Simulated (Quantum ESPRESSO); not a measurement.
# Band-structure run, with input and output: CuI (part 2 of 2)

Continued. System: CuI (F-43m, 2 atoms in the cell). Method: Kohn-Sham DFT of a periodic cell, PBE, SG15 PBE 1.2, no spin polarisation (Quantum ESPRESSO 7.5); cutoff 1020.43 eV, 8×8×8 k-mesh, fermi-dirac of 0.05 eV. The structure derives from an entry of the Crystallography Open Database.

Geometry of the input (Å; fractional positions):
```
0.0000  3.0315  3.0315
3.0315  0.0000  3.0315
3.0315  3.0315  0.0000
I  0.0000  0.0000  0.0000
Cu 0.7500  0.7500  0.7500
```

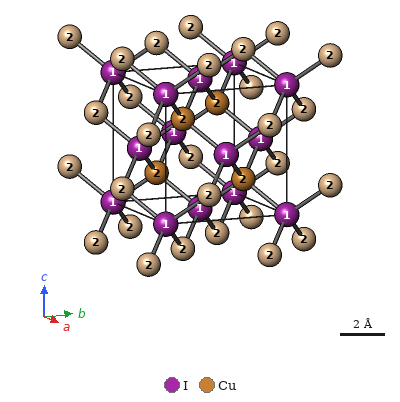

**Figure 1.** The input geometry (ball-and-stick view of the cell 4 times as large as that of the calculation, set on its symmetry axes, seen slightly off an axis; neighbours outside the cell are drawn fainter; atoms are numbered from 1 in the order of the input).

Log, continued
```
     iteration # 10     ecut=    75.00 Ry     beta= 0.50
     Davidson diagonalization with overlap
     ethr =  1.50E-12,  avg # of iterations =  3.0

     total energy              =    -563.91329712 Ry
     estimated scf accuracy    <          7.6E-10 Ry

     iteration # 11     ecut=    75.00 Ry     beta= 0.50
     Davidson diagonalization with overlap
     ethr =  1.50E-12,  avg # of iterations =  2.0

     End of self-consistent calculation

          k = 0.0000 0.0000 0.0000 (  4111 PWs)   bands (ev):

  -102.3737 -59.7831 -59.7831 -59.7831 -36.6051 -36.6051 -36.6051 -36.5972
   -36.5972  -4.8625   5.5034   5.5034   5.5034   7.2674   7.2674   9.1248
     9.1248   9.1248  10.3191  14.0757  14.0757  14.0757  17.4755  18.8727
    18.8727  20.1679

          k = 0.0884 0.0884-0.0884 (  4128 PWs)   bands (ev):

  -102.3737 -59.7831 -59.7831 -59.7831 -36.6051 -36.6050 -36.6050 -36.5972
   -36.5972  -4.7904   5.2127   5.5095   5.5095   7.2615   7.2615   8.5093
     9.0098   9.0098  11.0083  13.9798  14.2954  14.2954  18.1875  18.1875
    18.2389  19.7284

          k = 0.1768 0.1768-0.1768 (  4122 PWs)   bands (ev):

  -102.3737 -59.7831 -59.7831 -59.7831 -36.6050 -36.6049 -36.6049 -36.5972
   -36.5972  -4.6057   4.5207   5.5211   5.5211   7.2596   7.2596   7.8519
     8.7564   8.7564  11.4559  14.6315  14.6315  14.6560  17.9811  17.9811
    18.1984  21.1288

          k = 0.2652 0.2652-0.2652 (  4137 PWs)   bands (ev):

  -102.3737 -59.7831 -59.7831 -59.7831 -36.6050 -36.6048 -36.6048 -36.5971
   -36.5971  -4.4033   3.8517   5.5279   5.5279   7.2799   7.2799   7.4708
     8.5186   8.5186  11.3963  14.6564  14.6564  16.0440  17.9232  18.9376
    18.9376  22.7929

          k =-0.3536-0.3536 0.3536 (  4140 PWs)   bands (ev):

  -102.3737 -59.7831 -59.7831 -59.7831 -36.6050 -36.6048 -36.6048 -36.5971
   -36.5971  -4.3132   3.5806   5.5291   5.5291   7.2974   7.2974   7.3462
     8.4197   8.4197  11.3379  14.6022  14.6022  16.5910  18.3636  20.2475
    20.2475  21.5619

          k = 0.1768 0.0000 0.0000 (  4112 PWs)   bands (ev):

  -102.3737 -59.7831 -59.7831 -59.7831 -36.6051 -36.6050 -36.6050 -36.5972
   -36.5972  -4.7663   5.1759   5.4880   5.4880   7.2365   7.2805   8.5723
     8.8245   8.8245  11.3330  13.4222  14.6374  14.6374  17.1364  18.6636
    19.0380  20.6491

          k = 0.2652 0.0884-0.0884 (  4112 PWs)   bands (ev):

  -102.3737 -59.7831 -59.7831 -59.7831 -36.6051 -36.6049 -36.6049 -36.5972
   -36.5971  -4.6187   4.6807   5.4718   5.4817   7.2152   7.2905   8.0244
     8.5470   8.6339  11.9578  13.3699  14.9873  15.1427  16.8865  18.8992
    19.4163  20.8373

          k = 0.3536 0.1768-0.1768 (  4146 PWs)   bands (ev):

  -102.3737 -59.7831 -59.7831 -59.7831 -36.6051 -36.6048 -36.6048 -36.5972
   -36.5971  -4.4196   4.0667   5.4092   5.4908   7.2292   7.3028   7.5610
     8.3318   8.3801  12.0039  14.0445  15.2124  15.2434  17.9860  19.0890
    19.5525  22.4309

          k =-0.2652-0.4419 0.4419 (  4125 PWs)   bands (ev):

  -102.3737 -59.7831 -59.7831 -59.7831 -36.6050 -36.6048 -36.6047 -36.5972
   -36.5971  -4.2880   3.6996   5.3280   5.5120   7.2555   7.3006   7.3705
     8.1657   8.2819  11.9330  14.1526  15.0546  16.3985  18.4607  19.7469
    20.2685  21.3289

          k =-0.1768-0.3536 0.3536 (  4125 PWs)   bands (ev):

  -102.3737 -59.7831 -59.7831 -59.7831 -36.6050 -36.6048 -36.6048 -36.5971
   -36.5971  -4.3182   3.7895   5.2940   5.5370   7.2632   7.2803   7.4192
     8.0913   8.4345  11.9660  14.2932  14.9162  16.1932  18.5778  18.7010
    20.3134  21.2124

          k =-0.0884-0.2652 0.2652 (  4119 PWs)   bands (ev):

  -102.3737 -59.7831 -59.7831 -59.7831 -36.6050 -36.6049 -36.6048 -36.5972
   -36.5971  -4.4873   4.2768   5.3370   5.5487   7.2313   7.2912   7.6939
     8.1994   8.7104  12.0333  14.4030  14.7842  14.9260  17.3931  18.8367
    19.6687  21.6533

          k = 0.0000-0.1768 0.1768 (  4127 PWs)   bands (ev):

  -102.3737 -59.7831 -59.7831 -59.7831 -36.6051 -36.6050 -36.6049 -36.5972
   -36.5972  -4.6804   4.8605   5.4334   5.5361   7.2363   7.2763   8.1640
     8.5268   8.9582  11.6670  13.8178  14.4457  14.8388  17.3518  18.2065
    19.2602  20.4765

          k = 0.3536 0.0000 0.0000 (  4088 PWs)   bands (ev):

  -102.3737 -59.7831 -59.7831 -59.7831 -36.6052 -36.6048 -36.6048 -36.5973
   -36.5970  -4.5196   4.4685   5.4520   5.4520   7.1730   7.3124   8.0330
     8.2498   8.2498  12.4028  12.5717  15.9933  15.9933  16.1414  19.5231
    20.9813  22.0665

          k = 0.4419 0.0884-0.0884 (  4110 PWs)   bands (ev):

  -102.3737 -59.7831 -59.7831 -59.7831 -36.6052 -36.6047 -36.6047 -36.5973
   -36.5970  -4.3573   4.0909   5.3367   5.4462   7.1740   7.3253   7.6461
     8.0310   8.0450  12.3578  12.9098  15.5569  16.4533  17.8381  20.0626
    21.2168  22.5970

          k =-0.1768-0.5303 0.5303 (  4121 PWs)   bands (ev):

  -102.3737 -59.7831 -59.7831 -59.7831 -36.6051 -36.6047 -36.6046 -36.5972
   -36.5970  -4.2245   3.8787   5.0320   5.4690   7.2003   7.3125   7.3874
     7.8540   7.9910  12.3616  13.8182  15.5643  16.2564  18.7697  20.3991
    21.2151  21.5415

          k =-0.0884-0.4419 0.4419 (  4122 PWs)   bands (ev):

  -102.3737 -59.7831 -59.7831 -59.7831 -36.6050 -36.6048 -36.6047 -36.5972
   -36.5971  -4.2099   3.9449   4.7899   5.5105   7.1879   7.2662   7.4549
     7.7083   8.1571  12.5165  14.2629  15.8837  16.1233  17.9168  18.6318
    21.1496  22.9435

          k = 0.0000-0.3536 0.3536 (  4121 PWs)   bands (ev):

  -102.3737 -59.7831 -59.7831 -59.7831 -36.6050 -36.6048 -36.6048 -36.5971
   -36.5971  -4.3232   4.1102   4.9403   5.5450   7.2300   7.2702   7.5693
     7.7465   8.4482  12.6410  14.4263  14.9901  15.3880  17.4898  19.5048
    21.3686  21.5034

          k = 0.5303-0.0000 0.0000 (  4100 PWs)   bands (ev):

  -102.3737 -59.7831 -59.7831 -59.7831 -36.6054 -36.6045 -36.6045 -36.5973
   -36.5969  -4.2483   3.8419   5.4179   5.4179   7.1566   7.3442   7.6067
     7.7955   7.7955  11.9842  12.3486  17.2695  17.7209  17.7209  20.2411
    22.9463  23.0845

          k =-0.0884-0.6187 0.6187 (  4127 PWs)   bands (ev):

  -102.3737 -59.7831 -59.7831 -59.7831 -36.6053 -36.6045 -36.6045 -36.5973
   -36.5969  -4.1566   3.7303   5.2075   5.4238   7.1960   7.3369   7.3721
     7.6888   7.7354  12.0817  12.6153  17.0911  17.8755  18.8965  20.6455
    21.5772  22.0056

          k = 0.0000-0.5303 0.5303 (  4149 PWs)   bands (ev):

  -102.3737 -59.7831 -59.7831 -59.7831 -36.6052 -36.6046 -36.6045 -36.5972
   -36.5970  -4.1409   3.9048   4.7591   5.4626   7.1478   7.2959   7.4121
     7.6148   7.8806  12.2708  13.8003  16.7277  17.0767  17.6109  19.3224
    22.6575  23.6176

          k =-0.7071 0.0000 0.0000 (  4136 PWs)   bands (ev):

  -102.3737 -59.7832 -59.7831 -59.7831 -36.6054 -36.6045 -36.6045 -36.5973
   -36.5969  -4.1271   3.5963   5.4044   5.4044   7.2502   7.3308   7.3575
     7.6296   7.6296  11.8776  12.0796  18.3650  19.0194  19.0194  20.7132
    21.4437  21.4437

          k = 0.3536 0.1768 0.0000 (  4130 PWs)   bands (ev):

  -102.3737 -59.7831 -59.7831 -59.7831 -36.6051 -36.6048 -36.6048 -36.5972
   -36.5971  -4.4625   4.3217   5.2935   5.5075   7.2004   7.3061   7.7758
     8.0333   8.4886  12.5631  13.3096  14.7941  15.8107  17.1802  19.5890
    20.6623  21.2085

          k =-0.2652-0.4419 0.6187 (  4126 PWs)   bands (ev):

  -102.3737 -59.7831 -59.7831 -59.7831 -36.6051 -36.6048 -36.6047 -36.5972
   -36.5971  -4.2946   3.9848   5.0720   5.4948   7.2240   7.2859   7.4812
     7.8417   8.2546  12.6956  13.8852  14.7688  16.2213  18.0265  19.9610
    20.8123  21.4082

          k =-0.1768-0.3536 0.5303 (  4116 PWs)   bands (ev):

  -102.3737 -59.7831 -59.7831 -59.7831 -36.6050 -36.6048 -36.6046 -36.5972
   -36.5971  -4.2210   3.8414   4.9752   5.4826   7.2083   7.2816   7.3983
     7.8246   8.1247  12.6770  13.8517  15.4110  16.5905  17.7996  20.0376
    20.6630  21.2540

          k =-0.1768-0.5303 0.7071 (  4119 PWs)   bands (ev):

  -102.3737 -59.7831 -59.7831 -59.7831 -36.6052 -36.6047 -36.6046 -36.5973
   -36.5970  -4.2281   3.9101   5.1403   5.4160   7.1941   7.3067   7.4803
     7.6898   7.9584  12.7000  12.8711  15.4684  17.7436  18.0084  20.8340
    21.2622  22.5309

          k =-0.0884-0.4419 0.6187 (  4127 PWs)   bands (ev):

  -102.3737 -59.7831 -59.7831 -59.7831 -36.6051 -36.6048 -36.6045 -36.5972
   -36.5970  -4.1533   3.9539   4.7778   5.4000   7.1804   7.2757   7.3967
     7.5958   7.9077  12.8631  13.8144  15.3372  16.8538  18.2654  20.5130
    21.3122  22.5800

          k = 0.0000-0.3536 0.5303 (  4144 PWs)   bands (ev):

  -102.3737 -59.7831 -59.7831 -59.7831 -36.6050 -36.6049 -36.6046 -36.5972
   -36.5970  -4.1822   4.0546   4.6647   5.4459   7.1874   7.2509   7.5086
     7.5464   8.0336  13.0709  14.1812  14.8442  16.9060  17.6930  19.2297
    22.4893  22.8260

          k =-0.7071 0.1768-0.0000 (  4128 PWs)   bands (ev):

  -102.3737 -59.7831 -59.7831 -59.7831 -36.6053 -36.6046 -36.6045 -36.5973
   -36.5969  -4.1253   3.7648   5.0731   5.3595   7.2408   7.2479   7.3528
     7.5690   7.7776  12.5584  12.6917  16.9841  17.1318  19.3732  20.9101
    21.3984  21.5351

          k =-0.7071 0.3536 0.0000 (  4156 PWs)   bands (ev):

  -102.3737 -59.7831 -59.7831 -59.7831 -36.6050 -36.6049 -36.6045 -36.5972
   -36.5970  -4.1234   4.0628   4.6299   5.3150   7.2083   7.2299   7.3536
     7.5198   7.8634  13.6904  13.8137  15.2282  15.5629  19.5344  20.9792
    21.2822  21.6991

     the Fermi energy is     9.7625 ev

!    total energy              =    -563.91329712 Ry
     estimated scf accuracy    <          3.1E-11 Ry
     smearing contrib. (-TS)   =      -0.00000001 Ry
     internal energy E=F+TS    =    -563.91329712 Ry

     The total energy is F=E-TS. E is the sum of the following terms:
     one-electron contribution =    -417.94729074 Ry
     hartree contribution      =     213.98964463 Ry
     xc contribution           =     -54.63262081 Ry
     ewald contribution        =    -305.32303020 Ry

     convergence has been achieved in  11 iterations

     Forces acting on atoms (cartesian axes, Ry/au):

     atom    1 type  1   force =     0.00000000   -0.00000000    0.00000000
     atom    2 type  2   force =    -0.00000000    0.00000000   -0.00000000

     Total force =     0.000000     Total SCF correction =     0.000000

     Computing stress (Cartesian axis) and pressure

          total   stress  (Ry/bohr**3)                   (kbar)     P=        1.19
   0.00000810  -0.00000000  -0.00000000            1.19       -0.00       -0.00
  -0.00000000   0.00000810  -0.00000000           -0.00        1.19       -0.00
  -0.00000000  -0.00000000   0.00000810           -0.00       -0.00        1.19

=------------------------------------------------------------------------------=
   JOB DONE.
=------------------------------------------------------------------------------=
```

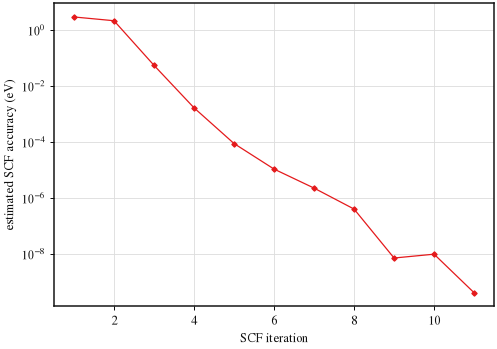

**Figure 2.** Convergence of the self-consistent field: estimated SCF accuracy against the iteration. The field takes 11 iterations in all.

The PBE band structure behind this (2 atoms in its input) took 2.8 min of wall time on one thread of Arm Neoverse V1. The host was shared with other jobs, which can slow a run.
